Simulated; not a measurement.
## Geometry relaxation of SiO2 (part 2 of 2)

SiO2 (slab, 24 atoms in the cell); DFT PBE, scalar-relativistic, plane waves, PAW, PAW set soft_1, no spin polarisation; cutoff 420 eV, 2×2×1 k-mesh, Fermi–Dirac smearing of 0.05 eV. The structure derives from an entry of the Crystallography Open Database. The input holds or restrains some coordinates. It belongs to a series of runs on one base structure; here: start relaxed.

Geometry of the input (Å; fractional positions):
```
5.9206  0.0000  0.0000
0.0000  5.3368  0.0000
0.0000  0.0000  17.7714
Si 0.0000  0.0000  0.0563
Si 0.5000  0.2500  0.0563
O  1.0000  0.0000  0.1582
O  0.1941  0.2500  0.0563
O  0.5000  0.0000  0.1209
O  0.8059  0.2500  0.0563
Si 0.5000  0.0000  0.2228
Si 0.0000  0.2500  0.2228
O  0.5000  0.0000  0.3248
O  0.6941  0.2500  0.2228
O  0.0000  0.0000  0.2875
O  0.3059  0.2500  0.2228
Si 0.0000  0.5000  0.0563
Si 0.5000  0.7500  0.0563
O  1.0000  0.5000  0.1582
O  0.1941  0.7500  0.0563
O  0.5000  0.5000  0.1209
O  0.8059  0.7500  0.0563
Si 0.5000  0.5000  0.2228
Si 0.0000  0.7500  0.2228
O  0.5000  0.5000  0.3248
O  0.6941  0.7500  0.2228
O  0.0000  0.5000  0.2875
O  0.3059  0.7500  0.2228
```

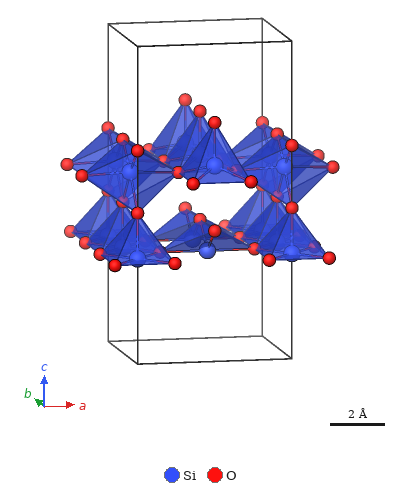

The geometry at step 5 of the log (polyhedral view of the cell of the calculation, with the vacuum cut short, seen slightly off an axis; polyhedra are completed across the faces of the cell).

### Output, continued
```
--- Relaxed structure (9 steps of the walk, 9 accepted, 0 SCFs on fresh bases) ---
  F+E_penalty+E_count = -14170.52197706 eV   max|allowed force component| = 3.636e-2 eV/Å
  atoms:
    - { symbol: Si, position: [0.0, 0.0, 0.056270099999999997] }
    - { symbol: Si, position: [0.49999999999999994, 0.24999999999999997, 0.056270099999999997] }
    - { symbol: O, position: [0.9999999999999999, 6.710062191472448e-35, 0.1545801510056609] }
    - { symbol: O, position: [0.19409999999999997, 0.24999999999999997, 0.056270099999999997] }
    - { symbol: O, position: [0.49999999999999994, 3.608772943312913e-35, 0.10989062515253671] }
    - { symbol: O, position: [0.8059, 0.24999999999999997, 0.056270099999999997] }
    - { symbol: Si, position: [0.49999999999999994, -5.41315941496937e-35, 0.256643201414712] }
    - { symbol: Si, position: [-1.95175656310857e-34, 0.24999999999999997, 0.231720650705918] }
    - { symbol: O, position: [0.49999999999999994, -4.5109661791411415e-36, 0.34893739429865356] }
    - { symbol: O, position: [0.6878639509726961, 0.24999999999999997, 0.23016445946842373] }
    - { symbol: O, position: [2.4722249799375216e-33, 3.6122971356403673e-34, 0.2887779121209669] }
    - { symbol: O, position: [0.31213604902730374, 0.24999999999999997, 0.23016445946842373] }
    - { symbol: Si, position: [0.0, 0.49999999999999994, 0.056270099999999997] }
    - { symbol: Si, position: [0.49999999999999994, 0.7499999999999999, 0.056270099999999997] }
    - { symbol: O, position: [0.9999999999999999, 0.49999999999999994, 0.1545801510056609] }
    - { symbol: O, position: [0.19409999999999997, 0.7499999999999999, 0.056270099999999997] }
    - { symbol: O, position: [0.49999999999999994, 0.49999999999999994, 0.10989062515253671] }
    - { symbol: O, position: [0.8059, 0.7499999999999999, 0.056270099999999997] }
    - { symbol: Si, position: [0.49999999999999994, 0.49999999999999994, 0.256643201414712] }
    - { symbol: Si, position: [-1.95175656310857e-34, 0.7499999999999999, 0.231720650705918] }
    - { symbol: O, position: [0.49999999999999994, 0.49999999999999994, 0.34893739429865356] }
    - { symbol: O, position: [0.6878639509726961, 0.7499999999999999, 0.23016445946842373] }
    - { symbol: O, position: [2.9926933967664735e-33, 0.49999999999999994, 0.2887779121209669] }
    - { symbol: O, position: [0.31213604902730374, 0.7499999999999999, 0.23016445946842373] }
```

### Trajectory as extended XYZ (Å, eV, eV/Å), 9 frames, from step=1 to step=9
```
24
Lattice="5.9206 0.0000 0.0000 0.0000 5.3368 0.0000 0.0000 0.0000 17.7714" Properties=species:S:1:pos:R:3:forces:R:3 step=1 energy=-14167.91487
Si    0.0000    0.0000    1.0000    0.0000   0.0000   5.5251
Si    2.9603    1.3342    1.0000    0.0000   0.0000  -0.1211
O     5.9206    0.0000    2.8111    0.0000   0.0000  -3.5410
O     1.1492    1.3342    1.0000   -1.7309   0.0000  -2.2579
O     2.9603    0.0000    2.1492    0.0000   0.0000  -1.7254
O     4.7714    1.3342    1.0000    1.7309   0.0000  -2.2579
Si    2.9603    0.0000    3.9603    0.0000   0.0000   4.0635
Si    0.0000    1.3342    3.9603    0.0000   0.0000   4.6635
O     2.9603    0.0000    5.7714    0.0000   0.0000  -0.7015
O     4.1095    1.3342    3.9603   -0.0218   0.0000  -1.2722
O     0.0000    0.0000    5.1095    0.0000   0.0000  -1.1024
O     1.8111    1.3342    3.9603    0.0218   0.0000  -1.2722
Si    0.0000    2.6684    1.0000    0.0000   0.0000   5.5251
Si    2.9603    4.0026    1.0000    0.0000   0.0000  -0.1211
O     5.9206    2.6684    2.8111    0.0000   0.0000  -3.5410
O     1.1492    4.0026    1.0000   -1.7309   0.0000  -2.2579
O     2.9603    2.6684    2.1492    0.0000   0.0000  -1.7254
O     4.7714    4.0026    1.0000    1.7309   0.0000  -2.2579
Si    2.9603    2.6684    3.9603    0.0000   0.0000   4.0635
Si    0.0000    4.0026    3.9603    0.0000   0.0000   4.6635
O     2.9603    2.6684    5.7714    0.0000   0.0000  -0.7015
O     4.1095    4.0026    3.9603   -0.0218   0.0000  -1.2722
O     0.0000    2.6684    5.1095    0.0000   0.0000  -1.1024
O     1.8111    4.0026    3.9603    0.0218   0.0000  -1.2722
24
Lattice="5.9206 0.0000 0.0000 0.0000 5.3368 0.0000 0.0000 0.0000 17.7714" Properties=species:S:1:pos:R:3:forces:R:3 step=2 energy=-14168.57096
Si    0.0000    0.0000    1.0000    0.0000   0.0000   6.0737
Si    2.9603    1.3342    1.0000    0.0000   0.0000   0.0941
O     5.9206    0.0000    2.7944    0.0000   0.0000  -2.6366
O     1.1492    1.3342    1.0000   -1.8433   0.0000  -2.5308
O     2.9603    0.0000    2.1461    0.0000   0.0000  -1.7051
O     4.7714    1.3342    1.0000    1.8433   0.0000  -2.5308
Si    2.9603    0.0000    3.9949    0.0000   0.0000   3.2675
Si    0.0000    1.3342    3.9920    0.0000   0.0000   3.4703
O     2.9603    0.0000    5.7879    0.0000   0.0000  -0.7213
O     4.1093    1.3342    3.9423   -0.0327   0.0000  -0.8574
O     0.0000    0.0000    5.1195    0.0000   0.0000  -1.0674
O     1.8113    1.3342    3.9423    0.0327   0.0000  -0.8574
Si    0.0000    2.6684    1.0000    0.0000   0.0000   6.0737
Si    2.9603    4.0026    1.0000    0.0000   0.0000   0.0941
O     5.9206    2.6684    2.7944    0.0000   0.0000  -2.6366
O     1.1492    4.0026    1.0000   -1.8433   0.0000  -2.5308
O     2.9603    2.6684    2.1461    0.0000   0.0000  -1.7051
O     4.7714    4.0026    1.0000    1.8433   0.0000  -2.5308
Si    2.9603    2.6684    3.9949    0.0000   0.0000   3.2675
Si    0.0000    4.0026    3.9920    0.0000   0.0000   3.4703
O     2.9603    2.6684    5.7879    0.0000   0.0000  -0.7213
O     4.1093    4.0026    3.9423   -0.0327   0.0000  -0.8574
O     0.0000    2.6684    5.1195    0.0000   0.0000  -1.0674
O     1.8113    4.0026    3.9423    0.0327   0.0000  -0.8574
24
Lattice="5.9206 0.0000 0.0000 0.0000 5.3368 0.0000 0.0000 0.0000 17.7714" Properties=species:S:1:pos:R:3:forces:R:3 step=3 energy=-14169.58456
Si    0.0000    0.0000    1.0000    0.0000   0.0000   5.5045
Si    2.9603    1.3342    1.0000    0.0000   0.0000  -0.1312
O     5.9206    0.0000    2.6668    0.0000   0.0000   0.6973
O     1.1492    1.3342    1.0000   -1.2133   0.0000  -3.6138
O     2.9603    0.0000    2.0250    0.0000   0.0000  -0.5585
O     4.7714    1.3342    1.0000    1.2133   0.0000  -3.6138
Si    2.9603    0.0000    4.0843    0.0000   0.0000  -0.7006
Si    0.0000    1.3342    4.0104    0.0000   0.0000   0.1267
O     2.9603    0.0000    5.6921    0.0000   0.0000   2.3499
O     4.1048    1.3342    3.8431   -0.1055   0.0000  -0.2751
O     0.0000    0.0000    5.0045    0.0000   0.0000   0.4896
O     1.8158    1.3342    3.8431    0.1055   0.0000  -0.2751
Si    0.0000    2.6684    1.0000    0.0000   0.0000   5.5045
Si    2.9603    4.0026    1.0000    0.0000   0.0000  -0.1312
O     5.9206    2.6684    2.6668    0.0000   0.0000   0.6973
O     1.1492    4.0026    1.0000   -1.2133   0.0000  -3.6138
O     2.9603    2.6684    2.0250    0.0000   0.0000  -0.5585
O     4.7714    4.0026    1.0000    1.2133   0.0000  -3.6138
Si    2.9603    2.6684    4.0843    0.0000   0.0000  -0.7006
Si    0.0000    4.0026    4.0104    0.0000   0.0000   0.1267
O     2.9603    2.6684    5.6921    0.0000   0.0000   2.3499
O     4.1048    4.0026    3.8431   -0.1055   0.0000  -0.2751
O     0.0000    2.6684    5.0045    0.0000   0.0000   0.4896
O     1.8158    4.0026    3.8431    0.1055   0.0000  -0.2751
24
Lattice="5.9206 0.0000 0.0000 0.0000 5.3368 0.0000 0.0000 0.0000 17.7714" Properties=species:S:1:pos:R:3:forces:R:3 step=4 energy=-14170.19242
Si    0.0000    0.0000    1.0000    0.0000   0.0000   6.1036
Si    2.9603    1.3342    1.0000    0.0000   0.0000  -0.0461
O     5.9206    0.0000    2.6918    0.0000   0.0000   0.4948
O     1.1492    1.3342    1.0000   -1.2388   0.0000  -3.6784
O     2.9603    0.0000    1.9747    0.0000   0.0000  -0.1867
O     4.7714    1.3342    1.0000    1.2388   0.0000  -3.6784
Si    2.9603    0.0000    4.2500    0.0000   0.0000   0.2185
Si    0.0000    1.3342    4.0526    0.0000   0.0000  -0.0328
O     2.9603    0.0000    5.8921    0.0000   0.0000   0.7215
O     4.0904    1.3342    3.9035   -0.0995   0.0000  -0.0265
O     0.0000    0.0000    5.0596    0.0000   0.0000   0.1383
O     1.8302    1.3342    3.9035    0.0995   0.0000  -0.0265
Si    0.0000    2.6684    1.0000    0.0000   0.0000   6.1036
Si    2.9603    4.0026    1.0000    0.0000   0.0000  -0.0461
O     5.9206    2.6684    2.6918    0.0000   0.0000   0.4948
O     1.1492    4.0026    1.0000   -1.2388   0.0000  -3.6784
O     2.9603    2.6684    1.9747    0.0000   0.0000  -0.1867
O     4.7714    4.0026    1.0000    1.2388   0.0000  -3.6784
Si    2.9603    2.6684    4.2500    0.0000   0.0000   0.2185
Si    0.0000    4.0026    4.0526    0.0000   0.0000  -0.0328
O     2.9603    2.6684    5.8921    0.0000   0.0000   0.7215
O     4.0904    4.0026    3.9035   -0.0995   0.0000  -0.0265
O     0.0000    2.6684    5.0596    0.0000   0.0000   0.1383
O     1.8302    4.0026    3.9035    0.0995   0.0000  -0.0265
24
Lattice="5.9206 0.0000 0.0000 0.0000 5.3368 0.0000 0.0000 0.0000 17.7714" Properties=species:S:1:pos:R:3:forces:R:3 step=5 energy=-14170.46491
Si    0.0000    0.0000    1.0000    0.0000   0.0000   6.5951
Si    2.9603    1.3342    1.0000    0.0000   0.0000   0.2045
O     5.9206    0.0000    2.7304    0.0000   0.0000   0.0476
O     1.1492    1.3342    1.0000   -1.3742   0.0000  -3.5667
O     2.9603    0.0000    1.9597    0.0000   0.0000  -0.1700
O     4.7714    1.3342    1.0000    1.3742   0.0000  -3.5667
Si    2.9603    0.0000    4.4386    0.0000   0.0000  -0.0015
Si    0.0000    1.3342    4.0895    0.0000   0.0000   0.0950
O     2.9603    0.0000    6.0775    0.0000   0.0000   0.3425
O     4.0710    1.3342    4.0040    0.2712   0.0000   0.0714
O     0.0000    0.0000    5.1099    0.0000   0.0000  -0.1247
O     1.8496    1.3342    4.0040   -0.2712   0.0000   0.0714
Si    0.0000    2.6684    1.0000    0.0000   0.0000   6.5951
Si    2.9603    4.0026    1.0000    0.0000   0.0000   0.2045
O     5.9206    2.6684    2.7304    0.0000   0.0000   0.0476
O     1.1492    4.0026    1.0000   -1.3742   0.0000  -3.5667
O     2.9603    2.6684    1.9597    0.0000   0.0000  -0.1700
O     4.7714    4.0026    1.0000    1.3742   0.0000  -3.5667
Si    2.9603    2.6684    4.4386    0.0000   0.0000  -0.0015
Si    0.0000    4.0026    4.0895    0.0000   0.0000   0.0950
O     2.9603    2.6684    6.0775    0.0000   0.0000   0.3425
O     4.0710    4.0026    4.0040    0.2712   0.0000   0.0714
O     0.0000    2.6684    5.1099    0.0000   0.0000  -0.1247
O     1.8496    4.0026    4.0040   -0.2712   0.0000   0.0714
24
Lattice="5.9206 0.0000 0.0000 0.0000 5.3368 0.0000 0.0000 0.0000 17.7714" Properties=species:S:1:pos:R:3:forces:R:3 step=6 energy=-14170.50548
Si    0.0000    0.0000    1.0000    0.0000   0.0000   6.6291
Si    2.9603    1.3342    1.0000    0.0000   0.0000   0.1305
O     5.9206    0.0000    2.7396    0.0000   0.0000   0.1731
O     1.1492    1.3342    1.0000   -1.4181   0.0000  -3.5185
O     2.9603    0.0000    1.9504    0.0000   0.0000   0.1527
O     4.7714    1.3342    1.0000    1.4181   0.0000  -3.5185
Si    2.9603    0.0000    4.5664    0.0000   0.0000   0.0682
Si    0.0000    1.3342    4.1086    0.0000   0.0000   0.2025
O     2.9603    0.0000    6.2051    0.0000   0.0000   0.0693
O     4.0823    1.3342    4.1088   -0.3800   0.0000  -0.1768
O     0.0000    0.0000    5.1245    0.0000   0.0000  -0.0339
O     1.8384    1.3342    4.1088    0.3800   0.0000  -0.1768
Si    0.0000    2.6684    1.0000    0.0000   0.0000   6.6291
Si    2.9603    4.0026    1.0000    0.0000   0.0000   0.1305
O     5.9206    2.6684    2.7396    0.0000   0.0000   0.1731
O     1.1492    4.0026    1.0000   -1.4181   0.0000  -3.5185
O     2.9603    2.6684    1.9504    0.0000   0.0000   0.1527
O     4.7714    4.0026    1.0000    1.4181   0.0000  -3.5185
Si    2.9603    2.6684    4.5664    0.0000   0.0000   0.0682
Si    0.0000    4.0026    4.1086    0.0000   0.0000   0.2025
O     2.9603    2.6684    6.2051    0.0000   0.0000   0.0693
O     4.0823    4.0026    4.1088   -0.3800   0.0000  -0.1768
O     0.0000    2.6684    5.1245    0.0000   0.0000  -0.0339
O     1.8384    4.0026    4.1088    0.3800   0.0000  -0.1768
24
Lattice="5.9206 0.0000 0.0000 0.0000 5.3368 0.0000 0.0000 0.0000 17.7714" Properties=species:S:1:pos:R:3:forces:R:3 step=7 energy=-14170.51419
Si    0.0000    0.0000    1.0000    0.0000   0.0000   6.7365
Si    2.9603    1.3342    1.0000    0.0000   0.0000   0.1524
O     5.9206    0.0000    2.7431    0.0000   0.0000   0.0756
O     1.1492    1.3342    1.0000   -1.4027   0.0000  -3.5440
O     2.9603    0.0000    1.9434    0.0000   0.0000   0.1218
O     4.7714    1.3342    1.0000    1.4027   0.0000  -3.5440
Si    2.9603    0.0000    4.5803    0.0000   0.0000  -0.2010
Si    0.0000    1.3342    4.1144    0.0000   0.0000  -0.0599
O     2.9603    0.0000    6.2187    0.0000   0.0000  -0.0525
O     4.0696    1.3342    4.0861    0.0311   0.0000   0.1407
O     0.0000    0.0000    5.1259    0.0000   0.0000   0.0341
O     1.8510    1.3342    4.0861   -0.0311   0.0000   0.1407
Si    0.0000    2.6684    1.0000    0.0000   0.0000   6.7365
Si    2.9603    4.0026    1.0000    0.0000   0.0000   0.1524
O     5.9206    2.6684    2.7431    0.0000   0.0000   0.0756
O     1.1492    4.0026    1.0000   -1.4027   0.0000  -3.5440
O     2.9603    2.6684    1.9434    0.0000   0.0000   0.1218
O     4.7714    4.0026    1.0000    1.4027   0.0000  -3.5440
Si    2.9603    2.6684    4.5803    0.0000   0.0000  -0.2010
Si    0.0000    4.0026    4.1144    0.0000   0.0000  -0.0599
O     2.9603    2.6684    6.2187    0.0000   0.0000  -0.0525
O     4.0696    4.0026    4.0861    0.0311   0.0000   0.1407
O     0.0000    2.6684    5.1259    0.0000   0.0000   0.0341
O     1.8510    4.0026    4.0861   -0.0311   0.0000   0.1407
24
Lattice="5.9206 0.0000 0.0000 0.0000 5.3368 0.0000 0.0000 0.0000 17.7714" Properties=species:S:1:pos:R:3:forces:R:3 step=8 energy=-14170.52197
Si    0.0000    0.0000    1.0000    0.0000   0.0000   6.7810
Si    2.9603    1.3342    1.0000    0.0000   0.0000   0.2528
O     5.9206    0.0000    2.7471    0.0000   0.0000   0.0216
O     1.1492    1.3342    1.0000   -1.4198   0.0000  -3.5150
O     2.9603    0.0000    1.9529    0.0000   0.0000  -0.0024
O     4.7714    1.3342    1.0000    1.4198   0.0000  -3.5150
Si    2.9603    0.0000    4.5609    0.0000   0.0000  -0.0337
Si    0.0000    1.3342    4.1180    0.0000   0.0000  -0.0146
O     2.9603    0.0000    6.2011    0.0000   0.0000   0.0229
O     4.0726    1.3342    4.0903   -0.0141   0.0000   0.0102
O     0.0000    0.0000    5.1320    0.0000   0.0000  -0.0184
O     1.8480    1.3342    4.0903    0.0141   0.0000   0.0102
Si    0.0000    2.6684    1.0000    0.0000   0.0000   6.7810
Si    2.9603    4.0026    1.0000    0.0000   0.0000   0.2528
O     5.9206    2.6684    2.7471    0.0000   0.0000   0.0216
O     1.1492    4.0026    1.0000   -1.4198   0.0000  -3.5150
O     2.9603    2.6684    1.9529    0.0000   0.0000  -0.0024
O     4.7714    4.0026    1.0000    1.4198   0.0000  -3.5150
Si    2.9603    2.6684    4.5609    0.0000   0.0000  -0.0337
Si    0.0000    4.0026    4.1180    0.0000   0.0000  -0.0146
O     2.9603    2.6684    6.2011    0.0000   0.0000   0.0229
O     4.0726    4.0026    4.0903   -0.0141   0.0000   0.0102
O     0.0000    2.6684    5.1320    0.0000   0.0000  -0.0184
O     1.8480    4.0026    4.0903    0.0141   0.0000   0.0102
24
Lattice="5.9206 0.0000 0.0000 0.0000 5.3368 0.0000 0.0000 0.0000 17.7714" Properties=species:S:1:pos:R:3:forces:R:3 step=9 energy=-14170.52198
Si    0.0000    0.0000    1.0000    0.0000   0.0000   6.7813
Si    2.9603    1.3342    1.0000    0.0000   0.0000   0.2518
O     5.9206    0.0000    2.7471    0.0000   0.0000   0.0218
O     1.1492    1.3342    1.0000   -1.4195   0.0000  -3.5147
O     2.9603    0.0000    1.9529    0.0000   0.0000  -0.0022
O     4.7714    1.3342    1.0000    1.4195   0.0000  -3.5147
Si    2.9603    0.0000    4.5609    0.0000   0.0000  -0.0364
Si    0.0000    1.3342    4.1180    0.0000   0.0000  -0.0139
O     2.9603    0.0000    6.2011    0.0000   0.0000   0.0258
O     4.0726    1.3342    4.0903   -0.0145   0.0000   0.0103
O     0.0000    0.0000    5.1320    0.0000   0.0000  -0.0196
O     1.8480    1.3342    4.0903    0.0145   0.0000   0.0103
Si    0.0000    2.6684    1.0000    0.0000   0.0000   6.7813
Si    2.9603    4.0026    1.0000    0.0000   0.0000   0.2518
O     5.9206    2.6684    2.7471    0.0000   0.0000   0.0218
O     1.1492    4.0026    1.0000   -1.4195   0.0000  -3.5147
O     2.9603    2.6684    1.9529    0.0000   0.0000  -0.0022
O     4.7714    4.0026    1.0000    1.4195   0.0000  -3.5147
Si    2.9603    2.6684    4.5609    0.0000   0.0000  -0.0364
Si    0.0000    4.0026    4.1180    0.0000   0.0000  -0.0139
O     2.9603    2.6684    6.2011    0.0000   0.0000   0.0258
O     4.0726    4.0026    4.0903   -0.0145   0.0000   0.0103
O     0.0000    2.6684    5.1320    0.0000   0.0000  -0.0196
O     1.8480    4.0026    4.0903    0.0145   0.0000   0.0103
```

### Key numbers

```csv
quantity,value
outcome,converged under the restraints of the input
electrons treated,128
free energy,−14170.5220 eV
Fermi energy,−0.659 eV
final volume,561.52 Å³
"largest force (length of the vector) at the end, held atoms and coordinates included",6.781 eV/Å
wall time,78 s
peak memory,0.68 GiB
```

### Notes

The k-point mesh may be coarse for a cell of this size, so the results may not be converged.
